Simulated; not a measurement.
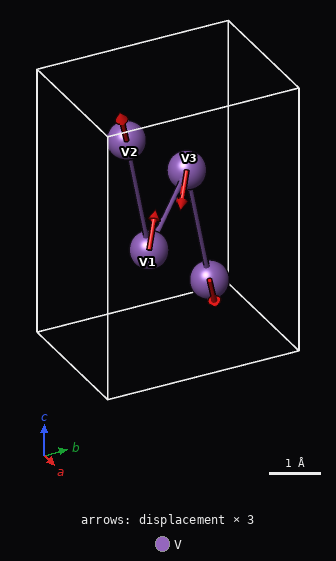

A relaxation of a crystal of V (a generated structure, set up in Cmce) (coarse preliminary run). The starting structure is drawn; red arrows show the displacements (the part carried along by the change of the cell is left out), magnified 3 times.

Style: ball-and-stick. Shown: the cell of the calculation, slightly off an axis.

Case: Ga → V on all its sites, cell and atoms relaxed.

Level of theory: DFT PBE, scalar-relativistic, plane waves, PAW.

Input
```yaml
crystal:
  lattice:
    - [2.6647449099, -4.5105916128, 0.0]
    - [2.6647449099, 4.5105916128, 0.0]
    - [0.0, 0.0, 5.3484018794]
  atoms:
    - { symbol: V, position: [0.6562923084, 0.3437076916, 0.4174800566], spin: 3.18 }
    - { symbol: V, position: [0.8437076916, 0.1562923084, 0.9174800566], spin: 3.18 }
    - { symbol: V, position: [0.3437076916, 0.6562923084, 0.5825199434], spin: 3.18 }
    - { symbol: V, position: [0.1562923084, 0.8437076916, 0.0825199434], spin: 3.18 }
basis:
  ecutwfc: 420
kpoints:
  mp_grid: { grid: [4, 4, 4] }
hamiltonian:
  xc: pbe
scf:
  occupations: { method: gaussian, width: 0.1 }
output:
  forces: true
  stress: true
  eigenvalues: true
  populations: true
magnetization:
  spin_polarized: true
relax:
  adjacent_minimum: "off"
  f_tol: 0.05
  max_steps: 60
  cell: { stress_tol: 0.5 }
```

Run as
```bash
dft run input.yaml --threads 1 --pin off --max-ram 2560MiB --backend cpu --events-out ev --progress --plain --runs-dir out
```

Describe the change and its energy.

Answer. The largest moves relative to the cell, 0.29 Å, are those of V1, V2, V3 and V4. V4 goes roughly along [−1 1 −3]. The volume changes by −56.6 %, with a = b 5.239 → 4.930 Å (−5.9 %), c 5.348 → 2.894 Å (−45.9 %), γ 118.9° → 127.5°. Among the contacts that change: V1–V1 5.348 → 2.894 Å, V1–V4 4.444 → 2.616 Å, V1–V2 3.164 → 2.464 Å, V1–V4 (another image) 3.211 → 2.616 Å. New near contacts form: V1–V4 (4.44 → 2.62 Å), V2–V3 (4.44 → 2.62 Å). The space group (tolerance 0.01 Å) goes from Cmce (No. 64) to Fmmm (No. 69). The energy falls by 9.457 eV per cell of the calculation in 13 accepted moves (15 points after the start). Largest force component: 0.12 eV/Å at the start, 0.00038 eV/Å at the end. The pressure goes from −10.15 to 0.01 GPa. The line search rejected the trial step at point 12 of the run, counted from 0. At 1 point the geometry stayed and the basis and grid were re-selected for the new cell (energy shift of 9.5 meV per cell of the calculation at most each time). The program noted that the starting moments weren't kept. Cost: 3.1 min on 1 thread of Intel(R) Xeon(R) 6975P-C (Granite Rapids) (shared host), peak memory 0.79 GiB.
